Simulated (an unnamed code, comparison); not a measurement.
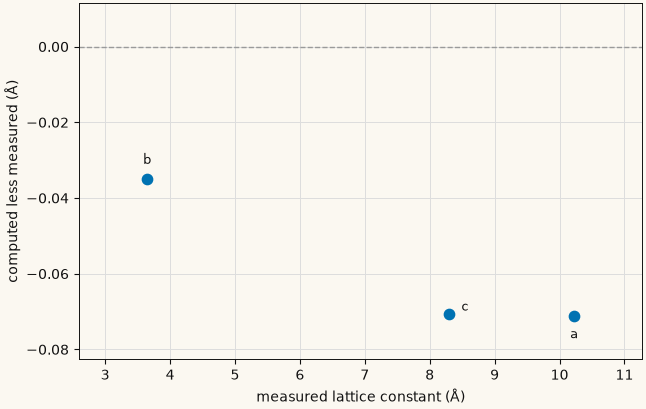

The figure shows the comparison of calculated and measured values of the lattice constant for TaSb₂ (monoclinic), space group C2/m (No. 12). The deviations are plotted against the measured values.

How it was computed, with the unnamed code: density functional and related methods for the ideal system with static nuclei, beside a published experiment.

method LDA; wave cutoff 420 eV; k mesh 10x10x6.

The measurement: powder XRD; powder.

How well does the calculation follow the measurement?

The mean deviation, computed less measured, is −0.06 Å and the mean absolute deviation 0.06 Å; every computed value is too low.

Notes kept with the whole set of runs made for this paper; some concern runs or levels that aren't shown here:
- Cells, moduli and phonons were computed without spin-orbit coupling.
- Plain PBE (with or without D3, U or spin-orbit coupling) is not among the levels shown.
- r2SCAN is not among the levels shown.

The computed values:

| value | computed lattice constant (Å) | measured |
| --- | --- | --- |
| a | 10.15 | 10.22 |
| b | 3.61 | 3.65 |
| c | 8.22 | 8.29 |

Timing: 4 of the runs behind this (unnamed code; inputs of 6 atoms) took 4.9 s to 4.8 min of wall time each, on 4 threads of Arm Neoverse V1 or Intel Xeon at 2.5 GHz (Skylake/Cascade Lake). Among them: LDA single point, 7.3 s; LDA cell relaxation, 4.8 min. This isn't a like-for-like benchmark. The hosts were shared, and the unnamed code was a development build.
